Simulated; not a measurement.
## Electronic structure of Ti in real space

```cif
data_structure
_symmetry_space_group_name_H-M 'P 1'
_symmetry_Int_Tables_number 1
_cell_length_a 2.9383
_cell_length_b 2.9383
_cell_length_c 4.6506
_cell_angle_alpha 90.000
_cell_angle_beta 90.000
_cell_angle_gamma 120.000
_cell_volume 34.77
loop_
_atom_site_label
_atom_site_type_symbol
_atom_site_fract_x
_atom_site_fract_y
_atom_site_fract_z
_atom_site_occupancy
Ti1 Ti 0.33333 0.66667 0.21581 1
Ti2 Ti 0.66667 0.33333 0.78419 1
```

Space group P-3m1; not relaxed (largest force 1.9 eV/Å); computed pressure about 5 GPa in this cell; computed without spin polarisation; PAW files of the earlier set (soft_1).

These are results of DFT PBE, scalar-relativistic, plane waves, PAW, not measurements.

In a PAW calculation such maps are meaningful between the atoms, not at the nuclei.

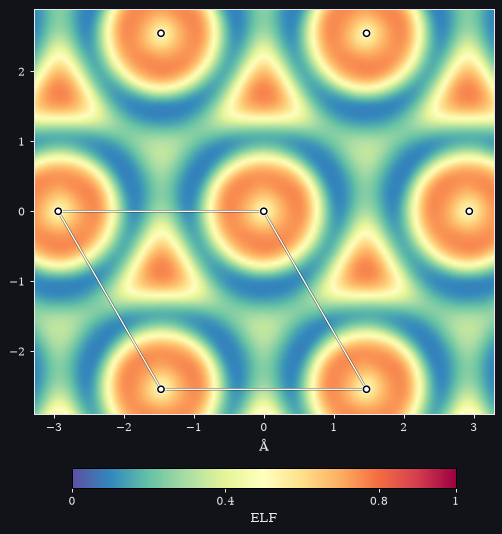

Figure 1. Electron localisation function on the (001) plane of the conventional cell. Circles mark the nuclei in the plane (Ti).

Question: What does the map show?

Answer: The section cuts through Ti sites.
Ti–Ti (2.94 Å): the ELF is about 0.30 at the midpoint: no shared electron pair shows on this line.
The features right at Ti lie inside the PAW spheres, where the map follows smoothed inner orbitals and isn't to be read closely.

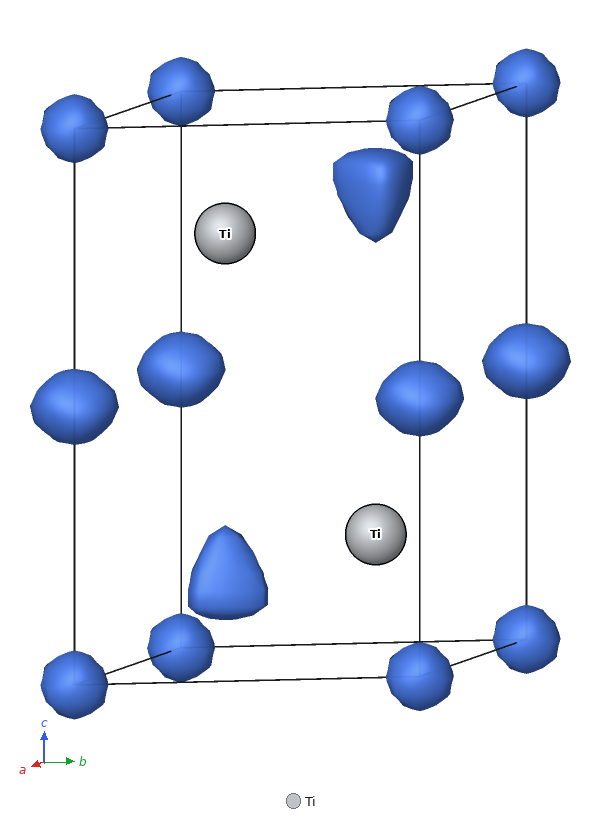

Figure 2. Isosurface of the ELF at 0.7 (blue), seen slightly off an axis. Core shells and regions of very low density are left out.

Question: Identify the bonds, lone pairs and shells in this picture.

Answer: The surface consists of four pockets between the atoms, centred on no nucleus (multi-centre or interstitial), counted in one cell of 2 atoms. Any copies at cell faces, edges or corners count once. There are no localised bonds or lone pairs at this value.


Ti–Ti (2.63 Å): the ELF is about 0.15 at the midpoint: no shared electron pair shows on this line.

Question: Does the calculation give a band gap?

Answer: It has no gap at the Fermi level in this calculation.

Cost: the PBE single point behind this (2 atoms in its input) took 29 s of wall time on one thread of Arm Neoverse N1, with a peak memory of 0.45 GiB. The command was `dft run input.yaml --threads 1 --pin off --max-ram 2048MiB --backend cpu --events-out ev --progress --plain --runs-dir out`. The host was shared, and the program was a development build.
